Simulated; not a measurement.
# Run report: AlNi, geometry relaxation

The run: geometry relaxation of AlNi (2 atoms in the cell). Method and program: DFT PBEsol, scalar-relativistic, plane waves, PAW, no spin polarisation.

The structure was made by swapping elements on the sites of another compound; it need not be a known phase. It belongs to a series of runs on one base structure; here: Fe -> Ni on all its sites, cell and atoms relaxed.

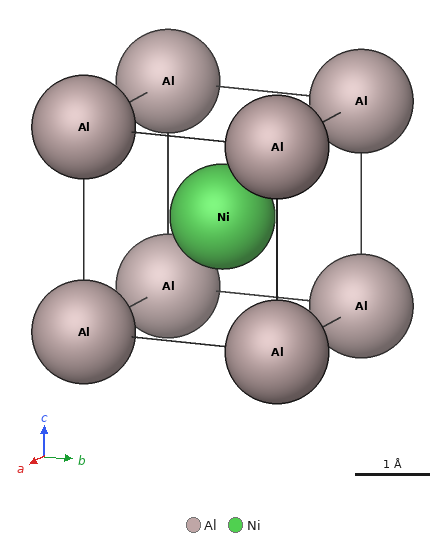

Figure 1. The starting structure (spheres-only view of the cell of the calculation, seen slightly off an axis). An atom can appear more than once, as a periodic image.

Results in brief

```tsv
quantity	value
outcome	converged
space group (tolerance 0.01 Å)	Pm-3m (221)
electrons treated	21
free energy	−6330.8642 eV
Fermi energy	14.163 eV
gap on the k-point mesh	none (metallic)
pressure	0.02 GPa
final volume	23.45 Å³
largest force (length of the vector) at the end	under 0.001 eV/Å
final cell	a = 2.862 Å, b = 2.862 Å, c = 2.862 Å, α = 90.00°, β = 90.00°, γ = 90.00°
hardware	1 thread of Intel Xeon (Sapphire Rapids), 16 GiB of memory available, shared host
wall time	5.5 s
peak memory	0.37 GiB
```

Remarks

The run has no spin polarisation, so a magnetic state may lie lower.

Input
```yaml
crystal:
  lattice:
    - [2.8622362913, 0.0, 0.0]
    - [0.0, 2.8622362913, 0.0]
    - [0.0, 0.0, 2.8622362913]
  atoms:
    - { symbol: Al, position: [0.0, 0.0, 0.0] }
    - { symbol: Ni, position: [0.5, 0.5, 0.5] }
basis:
  ecutwfc: 420
kpoints:
  mp_grid: { grid: [14, 14, 14] }
hamiltonian:
  xc: pbesol
scf:
  occupations: { method: gaussian, width: 0.1 }
output:
  forces: true
  stress: true
  eigenvalues: true
relax:
  adjacent_minimum: "off"
  f_tol: 0.01
  max_steps: 60
  cell: { stress_tol: 0.1 }
```

Launched with:
```bash
dft run input.yaml --threads 1 --pin off --max-ram 2560MiB --backend cpu --events-out ev --progress --plain --runs-dir out
```

Output
```
Engine: dft, x86_64-unknown-linux-gnu
Pseudopotentials: kind: paw
Pseudopotential: Al, paw, valence charge 3, recommended cutoff 420 eV (normal), Al.paw
Pseudopotential: Ni, paw, valence charge 18, recommended cutoff 420 eV (normal), Ni.paw
Functional definition: PBEsol
  exchange = pbesol_x
  correlation = pbesol_c
Crystal: 2 atoms, lattice volume = 23.449 Å³
Basis set: ecut = 420 eV, 461 PW (Γ), exchange–correlation on 40×40×40 points (8 copies of the dense FFT grid, shifted against one another)
Bands: 15, of which v1, the nominal top of the filled ones, is band 11 counted from 1 (10 counted from 0)
Symmetry: 48 space group operations
Space group: Pm-3m (ITA 221), of the structure as read, at distance tolerance 2.9e-5 Å
k-points: 120 of 2744
Non-local potential: Al, projectors of the file, l = 0: 2, l = 1: 2, l = 2: 1
Non-local potential: Ni, projectors of the file, l = 0: 3, l = 1: 2, l = 2: 3, l = 3: 1
PAW form: soft (Blöchl's): semilocal exchange-correlation on the pseudo side does not see the compensation charge
PAW frozen core: Al, regenerated for the run's functional, and the local potential with it (the file was generated under x = pbe(κ = 0.804, μ = 0.2195149727645171), c = pbe(β = 0.06672455060314922))
PAW frozen core: Ni, regenerated for the run's functional, and the local potential with it (the file was generated under x = pbe(κ = 0.804, μ = 0.2195149727645171), c = pbe(β = 0.06672455060314922))
PAW one-centre angular grid: Al, 110 points (default); XC on 64 Gauss nodes
PAW one-centre angular grid: Ni, 590 points (default); XC on 64 Gauss nodes
Initial density: superposition of atomic densities (neutral atoms: chi_scale 0, normalization atom), corrected by the library's trained network
Initial wavefunctions: pseudopotential atomic-orbital guess
Functional: x = pbesol(κ = 0.804, μ = 0.12345679012345678), c = pbesol(β = 0.046)
SCF iter   1: F=—  HF=-6330.871040 eV  |F-HF|=—  |Δ(HF+E_count)|=         —  Δρ=1.92e-2  dr2=5.01e-2  ethr=1.77e-3  ⟨swp⟩=4.7  Hψ=8189  notcnv=0
preconditioner: auto → none  [metal: Δε(μ)=0.035 eV  Ē_g=9.744 eV  σ=0.100 eV  W_gap=0.19  n_scr=6 (ndim 8)  ℏωp=27.6 eV  f_vac=0.000  D(μ)=1.05/eV (n_scr^D=6)  sad-step TF]
SCF iter   2: F=—  HF=-6330.864968 eV  |F-HF|=—  |Δ(HF+E_count)|=   6.07e-3  Δρ=6.58e-3  dr2=6.75e-3  ethr=2.39e-4  ⟨swp⟩=2.0  Hψ=3145  notcnv=0  defer=36
SCF iter   3: F=—  HF=-6330.864205 eV  |F-HF|=—  |Δ(HF+E_count)|=   7.64e-4  Δρ=1.01e-3  dr2=1.74e-4  ethr=3.21e-5  ⟨swp⟩=1.1  Hψ=1764  notcnv=0  defer=38
SCF iter   4: F=—  HF=-6330.864180 eV  |F-HF|=—  |Δ(HF+E_count)|=   2.45e-5  Δρ=7.34e-5  dr2=4.00e-7  ethr=8.28e-7  ⟨swp⟩=1.5  Hψ=1977  notcnv=0  defer=38
SCF iter   5: F=—  HF=-6330.864183 eV  |F-HF|=—  |Δ(HF+E_count)|=   3.36e-6  Δρ=1.02e-5  dr2=1.69e-8  ethr=1.91e-9  ⟨swp⟩=2.0  Hψ=2917  notcnv=0  defer=38
SCF iter   6: F=-6330.864183 eV  HF=-6330.864183 eV  |F-HF|=1.28e-10  |Δ(HF+E_count)|=  2.65e-10  Δρ=8.38e-7  dr2=1.32e-10  ethr=8.06e-11  ⟨swp⟩=3.5  Hψ=5967  notcnv=0
SCF 1 converged in 6 iterations: F = -6330.864183 eV  dr2 = 1.32e-10
  greatest PAW one-centre occupation: 1.001 electrons in one spin orbital (limit 2), on the Ni atom at site 1 (counted from 0), in its partial waves of l = 1
relax step   1: F+E_penalty+E_count = -6330.86418340 eV  Δ(F+E_penalty+E_count) = +0.000e0 eV  max|allowed force component| = 3.024e-29 eV/Å  Δτ_max = 0.0000 Å  P = +0.023 GPa  Ω = 23.449 Å³  (6 SCF iters, dr2 threshold 1.00e-7 eV, accepted)
Initial density: handed on by an earlier stage of this run
Initial wavefunctions: pseudopotential atomic-orbital guess (no wavefunctions were taken with the density)
iter 1 solved again at ethr=4.92e-9 eV; its pass at ethr=3.10e-3 eV (dr2=1.03e-6 eV) is discarded
SCF iter   1: F=—  HF=-6330.864186 eV  |F-HF|=—  |Δ(HF+E_count)|=         —  Δρ=5.33e-6  dr2=6.42e-9  ethr=4.92e-9  ⟨swp⟩=3.1  Hψ=13823  notcnv=0
preconditioner: auto → none  [metal: Δε(μ)=0.008 eV  Ē_g=9.811 eV  σ=0.100 eV  W_gap=0.05  n_scr=6 (ndim 8)  ℏωp=27.6 eV  f_vac=0.000  D(μ)=1.02/eV (n_scr^D=6)]
SCF iter   2: F=—  HF=-6330.864183 eV  |F-HF|=—  |Δ(HF+E_count)|=   2.73e-6  Δρ=2.61e-6  dr2=1.41e-9  ethr=3.05e-11  ⟨swp⟩=2.0  Hψ=3011  notcnv=0
SCF iter   3: F=—  HF=-6330.864183 eV  |F-HF|=—  |Δ(HF+E_count)|=  1.18e-10  Δρ=1.42e-6  dr2=4.51e-10  ethr=6.71e-12  ⟨swp⟩=1.0  Hψ=1800  notcnv=0
iter 4 did not close the SCF: its close was put off for the readings that it lacked (scf_convergence_deferred on its scf_iter line)
SCF iter   4: F=-6330.864183 eV  HF=-6330.864183 eV  |F-HF|=5.28e-11  |Δ(HF+E_count)|=  4.73e-11  Δρ=5.48e-7  dr2=6.95e-11  ethr=2.15e-12  ⟨swp⟩=1.0  Hψ=1802  notcnv=0
iter 5 did not close the SCF: its close was put off for the readings that it lacked (scf_convergence_deferred on its scf_iter line)
SCF iter   5: F=-6330.864183 eV  HF=-6330.864183 eV  |F-HF|=5.46e-12  |Δ(HF+E_count)|=  6.37e-12  Δρ=1.31e-7  dr2=3.89e-12  ethr=1.00e-12  ⟨swp⟩=1.0  Hψ=1800  notcnv=0
SCF iter   6: F=-6330.864183 eV  HF=-6330.864183 eV  |F-HF|=2.73e-12  |Δ(HF+E_count)|=    0.00e0  Δρ=7.57e-8  dr2=1.32e-12  ethr=1.00e-12  ⟨swp⟩=2.0  Hψ=4628  notcnv=0
SCF 2 converged in 6 iterations: F = -6330.864183 eV  dr2 = 1.32e-12
relax step   2: F+E_penalty+E_count = -6330.86418340 eV  Δ(F+E_penalty+E_count) = -1.037e-10 eV  max|allowed force component| = 5.818e-30 eV/Å  Δτ_max = 0.0000 Å  P = +0.023 GPa  Ω = 23.449 Å³  stress off target by 2.33e-2 GPa  SCF on the basis re-selected at this cell (its energy is not comparable with the rows above)  (6 SCF iters)
```

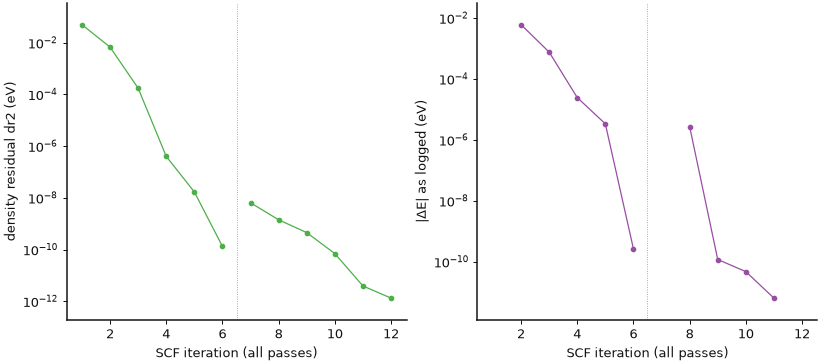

Figure 2. Convergence of the self-consistent field: density residual dr2 and size of the energy change against the SCF iteration. The dotted lines part the SCF passes of the relaxation: geometry steps, rejected trials and re-solves on a re-selected basis. The passes take 6 and 6 iterations.

```
basis re-selected at this cell: Δ(F+E_penalty+E_count) = -1.037e-10 eV, ΔP = +0.000 GPa vs the last step (what re-selecting the basis moved, of the pressure what is left beyond the Pulay correction that the steps carried, after the strain that the cell walked since its last selection, with what the two solves' SCF thresholds leave and, on support functions, any second-order correction that the steps lacked; it is no measure of the basis error at this ecutwfc). This SCF's stress stands 2.33e-2 GPa from its target on what of the cell is left free (relax.cell.stress_tol is 1.00e-1 GPa) and its largest allowed force component is 5.82e-30 eV/Å (relax.f_tol is 1.00e-2 eV/Å): within both
SCF converged after 6 iterations
Free energy (F): -6330.864183 eV
Harris-Foulkes:  -6330.864183 eV  (|F-HF|=2.73e-12)
Internal energy: -6330.859096 eV  (E = F + TS)
E sigma→0 (E₀):  -6330.861639 eV
Entropy (-TS):   -0.005088 eV (-2.544 meV/atom)
Fermi energy:    14.162720 eV
--- Per-component energies (eV) ---
  E_band       = -331.596167
  E_kinetic    = 312.137350
  E_local      = -4418.933535  (includes V_loc(G=0)·N_el)
  E_nonlocal   = 648.684680
  E_hartree    = 1900.238861
  E_xc         = -125.914795
  E_vxc        = -141.151267  (∫ρ·V_xc dr)
  E_paw        = -2052.776260  (= ΣΔE_a)
  E_vpaw       = -532.811414  (= ΣTr[D̂ρ^β])
  E_aug_tail   = 0.000390  (compensation charges beyond the density's cutoff)
  E_ewald      = -2594.512213
  E_core_change = 0.216428  (= ΣΔE_core)
  E_smearing   = -0.005088  (= −TS)
  E_closure    = -0.000000  (closes the sum)
  Σ components = -6330.864183   (vs F -6330.864183, Δ=0.00e0)
--- Forces (eV/Å), atoms counted from 1 ---
  atom   1  Al    -0.00000000     0.00000000     0.00000000
  atom   2  Ni     0.00000000    -0.00000000    -0.00000000
  max |Σ_I F_I| component: 9.40e-30 eV/Å
--- Stress (GPa, compression-positive) ---
        0.023294      -0.000000       0.000000
       -0.000000       0.023294       0.000000
        0.000000       0.000000       0.023294
  P = ⅓ Tr σ = 0.0233 GPa (0.233 kbar)
--- Band table (eV; the first three rows and the last of 120) ---
  k-point 0: bands = ["-88.8550", "-49.4030", "-49.4030", "-49.4030", "2.8886", "10.8493", "10.8493", "12.6166", "12.6166", "12.6166", "19.7429", "19.7429", "19.7429", "22.3678", "22.3678"]
  k-point 1: bands = ["-88.8549", "-49.4042", "-49.4029", "-49.4029", "2.9839", "10.8425", "10.8722", "12.5741", "12.5741", "12.6211", "18.7585", "19.8690", "19.8690", "22.3711", "23.2575"]
  k-point 2: bands = ["-88.8547", "-49.4077", "-49.4026", "-49.4026", "3.2686", "10.7977", "10.9373", "12.4594", "12.4594", "12.6339", "17.1507", "20.2350", "20.2350", "22.3809", "24.5387"]
  k-point 119: bands = ["-88.8503", "-49.4237", "-49.4237", "-49.4237", "9.9841", "9.9841", "9.9841", "13.1935", "13.1935", "16.1193", "16.1193", "16.1193", "18.0703", "18.7569", "18.7569"]
--- Relaxed structure (1 steps of the walk, 1 accepted, 1 SCFs on fresh bases) ---
  F+E_penalty+E_count = -6330.86418340 eV   max|allowed force component| = 5.818e-30 eV/Å   (the final SCF, on the basis selected at the relaxed cell)
  cell:  # Å, volume = 23.4486 Å³
    - [2.8622362913, 0.0, 0.0]
    - [0.0, 2.8622362913, 0.0]
    - [0.0, 0.0, 2.8622362913]
  atoms:
    - { symbol: Al, position: [0.0, 0.0, 0.0] }
    - { symbol: Ni, position: [0.5, 0.5, 0.5] }
```

Trajectory as extended XYZ (Å, eV, eV/Å), 2 frames, from step=1 to step=2
```
2
Lattice="2.8622 0.0000 0.0000 0.0000 2.8622 0.0000 0.0000 0.0000 2.8622" Properties=species:S:1:pos:R:3:forces:R:3 step=1 energy=-6330.86418 pressure_GPa=0.02
Al    0.0000    0.0000    0.0000    0.0000   0.0000   0.0000
Ni    1.4311    1.4311    1.4311    0.0000   0.0000   0.0000
2
Lattice="2.8622 0.0000 0.0000 0.0000 2.8622 0.0000 0.0000 0.0000 2.8622" Properties=species:S:1:pos:R:3:forces:R:3 step=2 energy=-6330.86418 pressure_GPa=0.02
Al    0.0000    0.0000    0.0000    0.0000   0.0000   0.0000
Ni    1.4311    1.4311    1.4311    0.0000   0.0000   0.0000
```
